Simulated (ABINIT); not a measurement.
**Geometry relaxation, with input and output: Na (part 1 of 4)**

- system: Na (P6₃/mmc, 2 atoms in the cell)
- method: Kohn-Sham DFT of a periodic cell, LDA, HGH LDA, no spin polarisation (ABINIT 10.8.3)

The structure derives from an entry of the Crystallography Open Database.

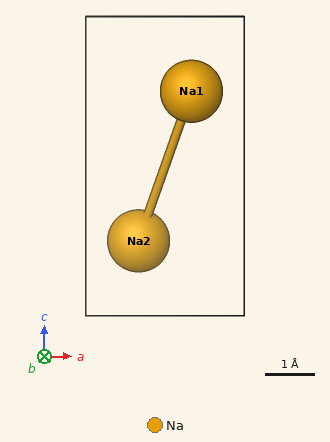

**Figure 1.** The starting structure (ball-and-stick view of the cell of the calculation, along the b axis; atoms are numbered from 1 in the order of the input). An atom can appear more than once, as a periodic image.

**The input**
```
# Pseudopotentials
pp_dirpath "./"
pseudos "Na.hgh"

# Structure
acell 3*1.0
rprim
     7.1185983115     0.0000000000     0.0000000000
    -3.5592991557     6.1648869771     0.0000000000
     0.0000000000     0.0000000000    11.6293745709
ntypat 1
znucl 11
natom 2
typat 1 1
chkprim 0
chksymtnons 0
tolsym 1.0e-6
xred
            2/3            1/3            3/4
            1/3            2/3            1/4

# Plane-wave basis
ecut 15.0
ecutsm 0.5

# k points
kptopt 1
ngkpt 6 6 4
nshiftk 1
shiftk 0.0 0.0 0.0

# Exchange and correlation
ixc 7

# Bands and occupations
nband 5
occopt 3
tsmear 0.05 eV

# SCF cycle
nstep 80
tolvrs 1.0e-12

# Output
iomode 3
prteig 0
prtebands 0
prtwf 0
prtden 0

# Relaxation
ionmov 2
optcell 2
ntime 50
tolmxf 2.0e-5
dilatmx 1.08
```

Hardware: 4 threads of Intel Xeon (Sapphire Rapids), 32 GiB of memory available, shared host.

Launch command:
```bash
mpirun --bind-to none -np 4 abinit run.abi > log 2>&1
```

**What the program printed**
```
.Version 10.8.3 of ABINIT
 Symmetries : space group P6_3/m m c (#194); Bravais hP (primitive hexag.)
================================================================================
 Values of the parameters that define the memory need of the present run
     intxc =       0    ionmov =       2      iscf =       7    lmnmax =       3
     lnmax =       3     mgfft =      45  mpssoang =       2    mqgrid =    3001
     natom =       2  nloc_mem =       1    nspden =       1   nspinor =       1
    nsppol =       1      nsym =      24    n1xccc =       0    ntypat =       1
    occopt =       3   xclevel =       1
       mpw =        1798          nfft =       40500          nkpt =          21
================================================================================
================================================================================

--------------------------------------------------------------------------------
------------- Echo of variables that govern the present computation ------------
--------------------------------------------------------------------------------
 -outvars: echo values of preprocessed input variables --------
            acell      1.0000000000E+00  1.0000000000E+00  1.0000000000E+00 Bohr
              amu      2.29897680E+01
          chkprim           0
      chksymtnons           0
          dilatmx      1.08000000E+00
             ecut      1.50000000E+01 Hartree
           ecutsm      5.00000000E-01 Hartree
           ionmov           2
              ixc           7
         kptrlatt        6    0    0      0    6    0      0    0    4
          kptrlen      4.27115899E+01
            natom           2
            nband           5
            ngfft          30      30      45
             nkpt          21
            nstep          80
             nsym          24
            ntime          50
           ntypat           1
           occopt           3
          optcell           2
           prtden           0
        prtebands           0
           prteig           0
            prtwf           0
            rprim      7.1185983115E+00  0.0000000000E+00  0.0000000000E+00
                      -3.5592991557E+00  6.1648869771E+00  0.0000000000E+00
                       0.0000000000E+00  0.0000000000E+00  1.1629374571E+01
          spgroup         194
           tolmxf      2.00000000E-05
           tolsym      1.00000000E-06
           tolvrs      1.00000000E-12
           tsmear      1.83746611E-03 Hartree
            typat      1  1
           xangst      1.8834999987E+00  1.0874392313E+00  4.6154999969E+00
                       1.7639328775E-11  2.1748784626E+00  1.5384999990E+00
            xcart      3.5592991558E+00  2.0549623257E+00  8.7220309282E+00
                       3.3333500430E-11  4.1099246514E+00  2.9073436427E+00
             xred      6.6666666667E-01  3.3333333333E-01  7.5000000000E-01
                       3.3333333333E-01  6.6666666667E-01  2.5000000000E-01
            znucl       11.00000

================================================================================

 chkinp: Checking input parameters for consistency.

================================================================================
== DATASET  1 ==================================================================

--- !DatasetInfo
iteration_state: {dtset: 1, }
dimensions: {natom: 2, nkpt: 21, mband: 5, nsppol: 1, nspinor: 1, nspden: 1, mpw: 1798, }
cutoff_energies: {ecut:  15.0, pawecutdg:  -1.0, }
electrons: {nelect:   2.00000000E+00, charge:   0.00000000E+00, occopt:   3.00000000E+00, tsmear:   1.83746611E-03, }
meta: {optdriver: 0, ionmov: 2, optcell: 2, iscf: 7, paral_kgb: 0, }
...

 Exchange-correlation functional for the present dataset will be:
  LDA: Perdew-Wang 92 LSD fit to Ceperley-Alder data - ixc=7
  J.P.Perdew and Y.Wang, PRB 45, 13244 (1992)

 Real(R)+Recip(G) space primitive vectors, cartesian coordinates (Bohr,Bohr^-1):
 R(1)=  7.1185983  0.0000000  0.0000000  G(1)=  0.1404771  0.0811045  0.0000000
 R(2)= -3.5592992  6.1648870  0.0000000  G(2)=  0.0000000  0.1622090  0.0000000
 R(3)=  0.0000000  0.0000000 11.6293746  G(3)=  0.0000000  0.0000000  0.0859891
 Unit cell volume ucvol=  5.1035922E+02 bohr^3
 Angles (23,13,12)=  9.00000000E+01  9.00000000E+01  1.20000000E+02 degrees

 getcut: wavevector=  0.0000  0.0000  0.0000  ngfft=  30  30  45
         ecut(hartree)=     17.496   => boxcut(ratio)=   2.00938

--- Pseudopotential description ------------------------------------------------
- pspini: atom type   1  psp file is ./Na.hgh
  11.00000   1.00000     10605                znucl, zion, pspdat
    3    1    1    0      2001   0.00000      pspcod,pspxc,lmax,lloc,mmax,r2well

 pspatm : COMMENT -
  the projectors are not normalized,
  so that the KB energies are not consistent with
  definition in PRB44, 8503 (1991).
  However, this does not influence the results obtained hereafter.

  -3.44845395E+01                                ecore*ucvol(ha*bohr**3)
--------------------------------------------------------------------------------

================================================================================

=== [ionmov= 2] Broyden-Fletcher-Goldfarb-Shanno method (forces)
================================================================================

--- Iteration: ( 1/50) Internal Cycle: (1/1)
--------------------------------------------------------------------------------

---SELF-CONSISTENT-FIELD CONVERGENCE--------------------------------------------

--- !BeginCycle
iteration_state: {dtset: 1, itime: 1, icycle: 1, }
solver: {iscf: 7, nstep: 80, nline: 4, wfoptalg: 0, }
tolerances: {tolvrs: 1.00E-12, }
...

     iter   Etot(hartree)      deltaE(h)  residm     vres2
 ETOT  1 -0.47469096838821    -4.747E-01 1.568E-03 5.445E+00
 ETOT  2 -0.47498967676802    -2.987E-04 1.264E-03 4.931E-01
 ETOT  3 -0.47499652661716    -6.850E-06 9.181E-05 2.212E-02
 ETOT  4 -0.47499757184166    -1.045E-06 1.026E-04 2.640E-04
 ETOT  5 -0.47499758998555    -1.814E-08 2.568E-05 6.752E-06
 ETOT  6 -0.47499759065075    -6.652E-10 1.514E-05 3.745E-07
 ETOT  7 -0.47499759069536    -4.461E-11 4.854E-06 1.681E-08
 ETOT  8 -0.47499759069742    -2.067E-12 6.646E-06 2.914E-10
 ETOT  9 -0.47499759069746    -3.531E-14 2.189E-06 4.467E-12
 ETOT 10 -0.47499759069745     1.171E-14 3.143E-06 2.360E-13

 At SCF step   10       vres2   =  2.36E-13 < tolvrs=  1.00E-12 =>converged.

 Cartesian components of stress tensor (hartree/bohr^3)
  sigma(1 1)=  2.90299017E-05  sigma(3 2)=  0.00000000E+00
  sigma(2 2)=  2.90299017E-05  sigma(3 1)=  0.00000000E+00
  sigma(3 3)=  5.50914879E-05  sigma(2 1)=  0.00000000E+00

--- !ResultsGS
iteration_state: {dtset: 1, itime: 1, icycle: 1, }
comment   : Summary of ground state results
lattice_vectors:
- [  7.1185983,   0.0000000,   0.0000000, ]
- [ -3.5592992,   6.1648870,   0.0000000, ]
- [  0.0000000,   0.0000000,  11.6293746, ]
lattice_lengths: [   7.11860,    7.11860,   11.62937, ]
lattice_angles: [ 90.000,  90.000, 120.000, ] # degrees, (23, 13, 12)
lattice_volume:   5.1035922E+02
convergence: {deltae:  1.171E-14, res2:  2.360E-13, residm:  3.143E-06, diffor: null, }
etotal    :  -4.74997591E-01
entropy   :   0.00000000E+00
fermie    :   2.39685840E-02
cartesian_stress_tensor: # hartree/bohr^3
- [  2.90299017E-05,   0.00000000E+00,   0.00000000E+00, ]
- [  0.00000000E+00,   2.90299017E-05,   0.00000000E+00, ]
- [  0.00000000E+00,   0.00000000E+00,   5.50914879E-05, ]
pressure_GPa:  -1.1097E+00
xred      :
- [  6.6667E-01,   3.3333E-01,   7.5000E-01, Na]
- [  3.3333E-01,   6.6667E-01,   2.5000E-01, Na]
cartesian_forces: # hartree/bohr
- [  1.47755849E-31,  -5.97148156E-31,  -0.00000000E+00, ]
- [ -1.47755849E-31,   5.97148156E-31,  -0.00000000E+00, ]
force_length_stats: {min:   6.15156656E-31, max:   6.15156656E-31, mean:   6.15156656E-31, }
...

 Integrated electronic density in atomic spheres:
 ------------------------------------------------
 Atom  Sphere_radius  Integrated_density
    1        2.00000          0.08001348
    2        2.00000          0.08001348

---OUTPUT-----------------------------------------------------------------------

 Cartesian coordinates (xcart) [bohr]
  3.55929915576667E+00  2.05496232570000E+00  8.72203092817500E+00
  3.33335004302898E-11  4.10992465140000E+00  2.90734364272500E+00
 Reduced coordinates (xred)
  6.66666666666667E-01  3.33333333333333E-01  7.50000000000000E-01
  3.33333333333333E-01  6.66666666666667E-01  2.50000000000000E-01
 Cartesian forces (fcart) [Ha/bohr]; max,rms= 5.97148E-31 3.55161E-31 (free atoms)
  1.47755849433938E-31 -5.97148156115995E-31 -0.00000000000000E+00
 -1.47755849433938E-31  5.97148156115995E-31 -0.00000000000000E+00
 Gradient of E wrt nuclear positions in reduced coordinates (gred)
 -1.05181454029468E-30  4.20725816117873E-30 -0.00000000000000E+00
  1.05181454029468E-30 -4.20725816117873E-30 -0.00000000000000E+00
 Scale of Primitive Cell (acell) [bohr]
  1.00000000000000E+00  1.00000000000000E+00  1.00000000000000E+00
 Real space primitive translations (rprimd) [bohr]
  7.11859831150000E+00  0.00000000000000E+00  0.00000000000000E+00
 -3.55929915570000E+00  6.16488697710000E+00  0.00000000000000E+00
  0.00000000000000E+00  0.00000000000000E+00  1.16293745709000E+01
 Unitary Cell Volume (ucvol) [Bohr^3]=  5.10359220142261E+02
 Angles (23,13,12)= [degrees]
  9.00000000000000E+01  9.00000000000000E+01  1.19999999999635E+02
 Lengths [Bohr]
  7.11859831150000E+00  7.11859831147846E+00  1.16293745709000E+01
 Stress tensor in cartesian coordinates (strten) [Ha/bohr^3]
  2.90299016842618E-05  0.00000000000000E+00  0.00000000000000E+00
  0.00000000000000E+00  2.90299016843955E-05  0.00000000000000E+00
  0.00000000000000E+00  0.00000000000000E+00  5.50914879240179E-05
 Total energy (etotal) [Ha]= -4.74997590697447E-01

--- Iteration: ( 2/50) Internal Cycle: (1/1)
--------------------------------------------------------------------------------

---SELF-CONSISTENT-FIELD CONVERGENCE--------------------------------------------

--- !BeginCycle
iteration_state: {dtset: 1, itime: 2, icycle: 1, }
solver: {iscf: 7, nstep: 80, nline: 4, wfoptalg: 0, }
tolerances: {tolvrs: 1.00E-12, }
...

     iter   Etot(hartree)      deltaE(h)  residm     vres2
 ETOT  1 -0.47506930670360    -4.751E-01 1.962E-05 1.638E-05
 ETOT  2 -0.47506930709613    -3.925E-10 9.614E-07 2.598E-06
 ETOT  3 -0.47506930719407    -9.793E-11 1.291E-07 8.787E-08
 ETOT  4 -0.47506930719930    -5.235E-12 2.656E-07 1.186E-09
 ETOT  5 -0.47506930719941    -1.047E-13 4.891E-08 4.317E-11
 ETOT  6 -0.47506930719942    -1.027E-14 1.008E-07 1.280E-12
 ETOT  7 -0.47506930719942    -4.607E-15 1.850E-08 1.620E-14

 At SCF step    7       vres2   =  1.62E-14 < tolvrs=  1.00E-12 =>converged.

 Cartesian components of stress tensor (hartree/bohr^3)
  sigma(1 1)=  2.86473559E-05  sigma(3 2)=  0.00000000E+00
  sigma(2 2)=  2.86473559E-05  sigma(3 1)=  0.00000000E+00
  sigma(3 3)=  5.43382307E-05  sigma(2 1)=  0.00000000E+00

--- !ResultsGS
iteration_state: {dtset: 1, itime: 2, icycle: 1, }
comment   : Summary of ground state results
lattice_vectors:
- [  7.1123987,   0.0000000,   0.0000000, ]
- [ -3.5561994,   6.1595180,   0.0000000, ]
- [  0.0000000,   0.0000000,  11.6101542, ]
lattice_lengths: [   7.11240,    7.11240,   11.61015, ]
lattice_angles: [ 90.000,  90.000, 120.000, ] # degrees, (23, 13, 12)
lattice_volume:   5.0862864E+02
convergence: {deltae: -4.607E-15, res2:  1.620E-14, residm:  1.850E-08, diffor: null, }
etotal    :  -4.75069307E-01
entropy   :   0.00000000E+00
fermie    :   2.43156911E-02
cartesian_stress_tensor: # hartree/bohr^3
- [  2.86473559E-05,   0.00000000E+00,   0.00000000E+00, ]
- [  0.00000000E+00,   2.86473559E-05,   0.00000000E+00, ]
- [  0.00000000E+00,   0.00000000E+00,   5.43382307E-05, ]
pressure_GPa:  -1.0948E+00
xred      :
- [  6.6667E-01,   3.3333E-01,   7.5000E-01, Na]
- [  3.3333E-01,   6.6667E-01,   2.5000E-01, Na]
cartesian_forces: # hartree/bohr
- [  2.95769283E-31,  -2.21991218E-30,  -0.00000000E+00, ]
- [ -2.95769283E-31,   2.21991218E-30,  -0.00000000E+00, ]
force_length_stats: {min:   2.23952887E-30, max:   2.23952887E-30, mean:   2.23952887E-30, }
...

 Integrated electronic density in atomic spheres:
 ------------------------------------------------
 Atom  Sphere_radius  Integrated_density
    1        2.00000          0.07987638
    2        2.00000          0.07987638

---OUTPUT-----------------------------------------------------------------------

 Cartesian coordinates (xcart) [bohr]
  3.55619937262996E+00  2.05317266507160E+00  8.70761563832843E+00
  3.33038945976815E-11  4.10634533014320E+00  2.90253854610948E+00
 Reduced coordinates (xred)
  6.66666666666667E-01  3.33333333333333E-01  7.50000000000000E-01
  3.33333333333333E-01  6.66666666666667E-01  2.50000000000000E-01
 Cartesian forces (fcart) [Ha/bohr]; max,rms= 2.21991E-30 1.29299E-30 (free atoms)
  2.95769283464483E-31 -2.21991218054211E-30 -0.00000000000000E+00
 -2.95769283464483E-31  2.21991218054211E-30 -0.00000000000000E+00
 Gradient of E wrt nuclear positions in reduced coordinates (gred)
 -2.10362908058937E-30  1.47254035641256E-29 -0.00000000000000E+00
  2.10362908058937E-30 -1.47254035641256E-29 -0.00000000000000E+00
 Scale of Primitive Cell (acell) [bohr]
  7.11239874522661E+00  7.11239874520508E+00  1.16101541844379E+01
 Real space primitive translations (rprimd) [bohr]
  7.11239874522661E+00  0.00000000000000E+00  0.00000000000000E+00
 -3.55619937256335E+00  6.15951799521479E+00  0.00000000000000E+00
  0.00000000000000E+00  0.00000000000000E+00  1.16101541844379E+01
 Unitary Cell Volume (ucvol) [Bohr^3]=  5.08628641638886E+02
 Angles (23,13,12)= [degrees]
  9.00000000000000E+01  9.00000000000000E+01  1.19999999999635E+02
 Lengths [Bohr]
  7.11239874522661E+00  7.11239874520508E+00  1.16101541844379E+01
 Stress tensor in cartesian coordinates (strten) [Ha/bohr^3]
  2.86473559325814E-05  0.00000000000000E+00  0.00000000000000E+00
  0.00000000000000E+00  2.86473559327168E-05  0.00000000000000E+00
  0.00000000000000E+00  0.00000000000000E+00  5.43382307299913E-05
 Total energy (etotal) [Ha]= -4.75069307199421E-01

 Difference of energy with previous step (new-old):
           Absolute (Ha)=-7.17165E-05
           Relative     =-1.50971E-04

--- Iteration: ( 3/50) Internal Cycle: (1/1)
--------------------------------------------------------------------------------

---SELF-CONSISTENT-FIELD CONVERGENCE--------------------------------------------

--- !BeginCycle
iteration_state: {dtset: 1, itime: 3, icycle: 1, }
solver: {iscf: 7, nstep: 80, nline: 4, wfoptalg: 0, }
tolerances: {tolvrs: 1.00E-12, }
...

     iter   Etot(hartree)      deltaE(h)  residm     vres2
 ETOT  1 -0.47682469160000    -4.768E-01 4.473E-06 7.089E-02
 ETOT  2 -0.47682609360976    -1.402E-06 7.243E-08 9.632E-03
 ETOT  3 -0.47682637716958    -2.836E-07 7.436E-08 2.175E-04
 ETOT  4 -0.47682638762982    -1.046E-08 1.632E-07 2.565E-06
 ETOT  5 -0.47682638786402    -2.342E-10 8.717E-08 9.363E-08
 ETOT  6 -0.47682638787608    -1.206E-11 4.135E-07 2.020E-09
 ETOT  7 -0.47682638787633    -2.530E-13 1.859E-07 1.426E-11
 ETOT  8 -0.47682638787634    -7.605E-15 9.489E-07 3.265E-13

 At SCF step    8       vres2   =  3.27E-13 < tolvrs=  1.00E-12 =>converged.

 Cartesian components of stress tensor (hartree/bohr^3)
  sigma(1 1)= -7.21570182E-06  sigma(3 2)=  0.00000000E+00
  sigma(2 2)= -7.21570182E-06  sigma(3 1)=  0.00000000E+00
  sigma(3 3)= -1.95090273E-05  sigma(2 1)=  1.69115375E-15

--- !ResultsGS
iteration_state: {dtset: 1, itime: 3, icycle: 1, }
comment   : Summary of ground state results
lattice_vectors:
- [  6.7503606,   0.0000000,   0.0000000, ]
- [ -3.3751803,   5.8459838,   0.0000000, ]
- [  0.0000000,   0.0000000,  10.4882981, ]
lattice_lengths: [   6.75036,    6.75036,   10.48830, ]
lattice_angles: [ 90.000,  90.000, 120.000, ] # degrees, (23, 13, 12)
lattice_volume:   4.1389445E+02
convergence: {deltae: -7.605E-15, res2:  3.265E-13, residm:  9.489E-07, diffor: null, }
etotal    :  -4.76826388E-01
entropy   :   0.00000000E+00
fermie    :   4.73740504E-02
cartesian_stress_tensor: # hartree/bohr^3
- [ -7.21570182E-06,   1.69115375E-15,   0.00000000E+00, ]
- [  1.69115375E-15,  -7.21570182E-06,   0.00000000E+00, ]
- [  0.00000000E+00,   0.00000000E+00,  -1.95090273E-05, ]
pressure_GPa:   3.3285E-01
xred      :
- [  6.6667E-01,   3.3333E-01,   7.5000E-01, Na]
- [  3.3333E-01,   6.6667E-01,   2.5000E-01, Na]
cartesian_forces: # hartree/bohr
- [ -1.24652842E-30,  -2.51889231E-30,  -0.00000000E+00, ]
- [  1.24652842E-30,   2.51889231E-30,  -0.00000000E+00, ]
force_length_stats: {min:   2.81045398E-30, max:   2.81045398E-30, mean:   2.81045398E-30, }
...

 Integrated electronic density in atomic spheres:
 ------------------------------------------------
 Atom  Sphere_radius  Integrated_density
    1        2.00000          0.09681389
    2        2.00000          0.09681389
```

Timing: the LDA cell relaxation behind this (2 atoms in its input) took 9.1 s on 4 MPI ranks of Intel Xeon Platinum 8488C (Sapphire Rapids). The machine was shared with other jobs, which can slow a run.
